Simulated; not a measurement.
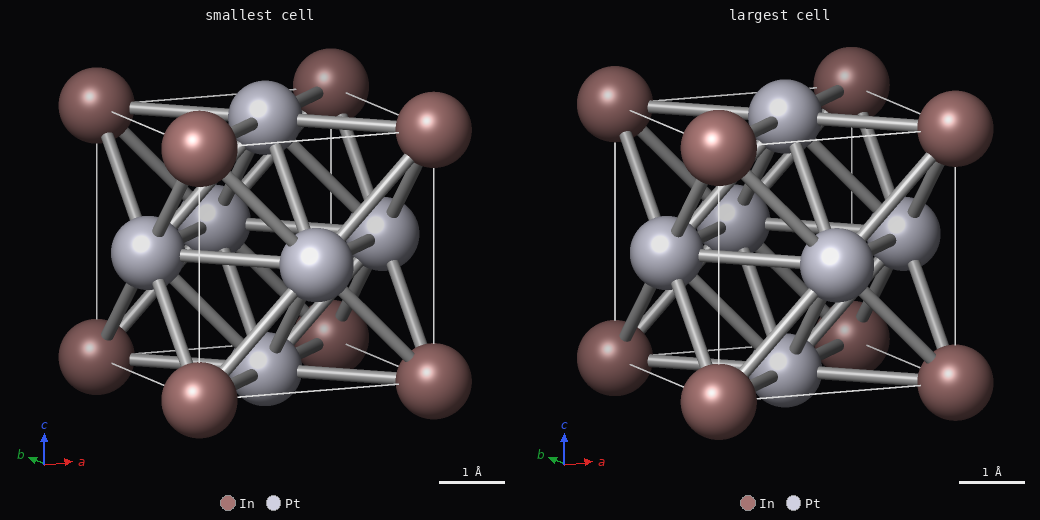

InPt₃, Cu₃Au (L1₂) type, space group Pm-3m (No. 221), relaxed (cell and atoms, zero pressure) with four choices of dispersion term on top of PBEsol; the smallest and the largest of the relaxed conventional cells are drawn to one scale (sticks follow a distance rule). The start was a structure as deposited in the Crystallography Open Database.

Alike in all runs: unnamed code; functional PBEsol; potentials built-in PAW; cutoff 420 eV; k mesh 7 × 7 × 7 on the run's cell of 4 atoms; occupations fermi-dirac, width 0.05 eV; no spin polarisation; no spin-orbit coupling. All runs are metallic.

| level | volume (Å³/atom) | a (Å) |
| --- | --- | --- |
| D3(BJ)-ATM | 15.57 | 3.964 |
| D3(BJ) | 15.45 | 3.954 |
| none | ? | ? |
| D4 | 15.67 | 3.972 |

> What does none give?

Volume 15.92 Å³/atom; a 3.993 Å. That is the largest volume of all.

> Order the levels by the relaxed volume, smallest first.

D3(BJ) (15.45 Å³/atom), D3(BJ)-ATM (15.57 Å³/atom), D4 (15.67 Å³/atom), none (15.92 Å³/atom). Rows within a few tenths of a per cent can't be told apart.

Caveat: the plane-wave basis is chosen anew once the cell has moved, so the energies of steps on either side of that aren't comparable; pairwise dispersion terms can overbind metals strongly; spin-orbit coupling is left out, which matters for Pt, if less for volumes and forces than for levels.

Run times: 4 timed runs behind this (inputs of 4 atoms) took 6.7 to 8.5 s of wall time each, on 2 threads of Arm Neoverse V2. Among them: PBEsol cell relaxation, 6.7 s; PBEsol+D3(BJ) cell relaxation, 7.7 s; PBEsol+D4 cell relaxation, 8.3 s. This isn't a like-for-like benchmark. The hosts were shared with other jobs. The program was a development build.
